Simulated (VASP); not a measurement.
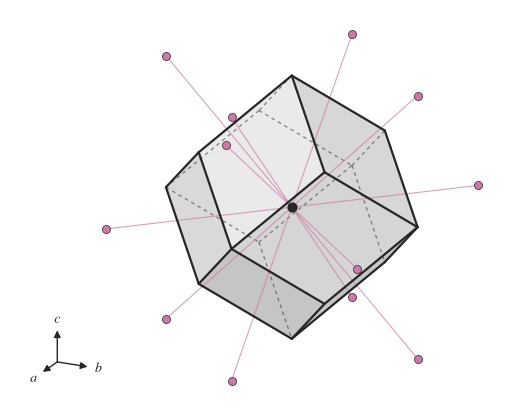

The Wigner–Seitz cell of the crystal's lattice, with lines to the lattice points that define its faces. Crystal: LaRu₂, the geometry relaxed with VASP Kohn-Sham DFT of a periodic cell, PBE with D3(BJ), VASP PAW PBE potentials, recommended (VASP). Geometry calculated from the standardised cell; symmetry tolerance 0.002 Å.

a = 7.629 Å, b = 7.629 Å, c = 7.629 Å, α = 90.00°, β = 90.00°, γ = 90.00°; lattice centring F.

Q: Describe the polyhedron.

A: A rhombic dodecahedron: 12 faces (12 with 4 edges), 24 edges, 14 vertices. Its volume is that of the primitive cell, 111.0 Å³.

Q: Which lattice vectors do the faces bisect?

A:
```json
{"example": "1/2 a + 1/2 b", "length (Å)": "5.39", "faces": "12", "edges of each": "4", "area (Å²)": "10.3"}
```

The PBE+D3(BJ) cell relaxation behind this (6 atoms in its input) took 6.3 min of wall time on one MPI rank of AMD EPYC 9R45 (Zen 5). Command: `mpirun -np 1 vasp_std > vasp.out`. The host was shared with other jobs.
